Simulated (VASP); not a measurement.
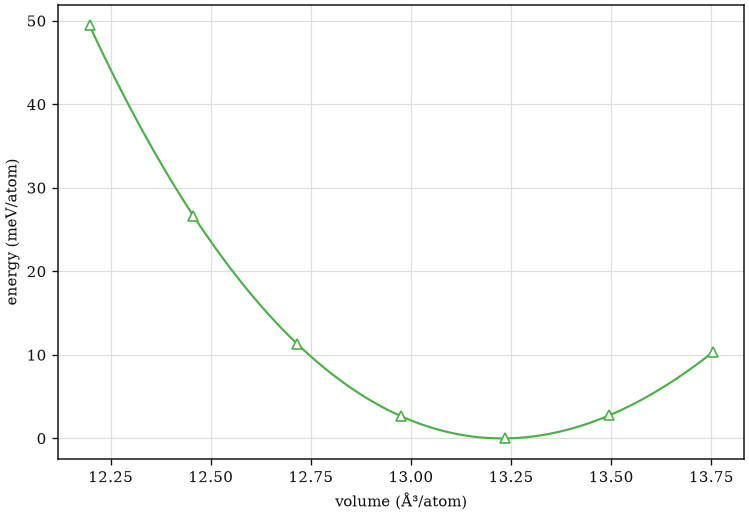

The picture above shows the energy against volume for KNbO₃, space group P4mm (No. 99).

The given structure:
```yaml
crystal:
  lattice:
    - [3.99600, 0.00000, 0.00000]
    - [0.00000, 3.99600, 0.00000]
    - [0.00000, 0.00000, 4.06300]
  atoms:
    - { symbol: Nb, position: [0.50000, 0.50000, 0.50000] }
    - { symbol: K, position: [0.00000, 0.00000, 0.01800] }
    - { symbol: O, position: [0.00000, 0.50000, 0.54000] }
    - { symbol: O, position: [0.50000, 0.00000, 0.54000] }
    - { symbol: O, position: [0.50000, 0.50000, 0.04400] }
```

Calculation (VASP 6.6.1): plane-wave DFT, no spin polarisation; energies at scaled volumes of the given cell, shape and fractions fixed, counted from the fit's minimum, third-order Birch-Murnaghan fit. Level: PBE.

```tsv
setting	value
k mesh	7×7×7
occupations	Fermi–Dirac
smearing width	0.05 eV
potentials	VASP PAW PBE potentials, recommended
wave cutoff	520 eV
```

From this curve and the settings, what does the calculation give for the pressure at the same points?

The pressure falls from 16.33 GPa at volume 12.20 Å³/atom to −6.27 GPa at 13.75 Å³/atom, and changes sign near 13.21 Å³/atom.

```
volume (Å³/atom)  pressure (GPa)
           12.20           16.33
           12.46           11.48
           12.72            7.12
           12.98            3.21
           13.24           -0.30
           13.49           -3.45
           13.75           -6.27
```

Caveats: the atomic fractions, and in a volume scan the shape, are frozen while scaling, which makes layered, chain and framework solids too stiff.

Wall time of the runs with 5 atoms in the input: PBE single point, 35 s; PBE equation of state (7 runs), 32 s to 4.1 min each. They ran on one MPI rank of Intel Xeon 6975P-C (Granite Rapids). Launch command: `mpirun -np 1 vasp_std > vasp.out`. The times give a sense of scale, and aren't a controlled comparison. The hosts were shared with other jobs.
